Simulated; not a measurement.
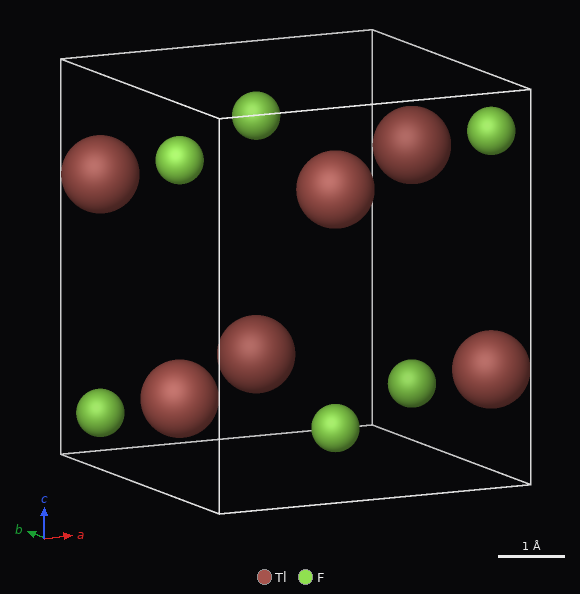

Ball-and-stick drawing of the structure, looking from a general direction. The parallelepiped is the conventional unit cell.

TlF, space group Cmme (No. 67), a = 5.30 Å, b = 5.40 Å, c = 6.12 Å, α = 90.00°, β = 90.00°, γ = 90.00°.

Setup: DFT LDA, scalar-relativistic, plane waves, PAW; E_cut = 420 eV, k-points about 0.28 Å⁻¹ apart, Gaussian smearing of 0.05 eV, no spin polarisation.

Classify it as metallic or gapped, with the value.

Answer. A semiconductor at this level, with a gap of 2.99 eV on the k-mesh (the true edges may lie between mesh points, so the gap can be somewhat smaller).

What pressure does the calculation give for this cell?

Answer. The computed pressure is -3.9 GPa (stretched: it would shrink).

It goes back to a structure as deposited in the Crystallography Open Database. The cell was then strained or its atoms displaced on purpose. The program was used for an electronic-structure calculation on it.

Time and hardware: the LDA single point behind this (4 atoms in its input) took 2.6 s (wall time) on one thread (processor not recorded). The program was a development build.
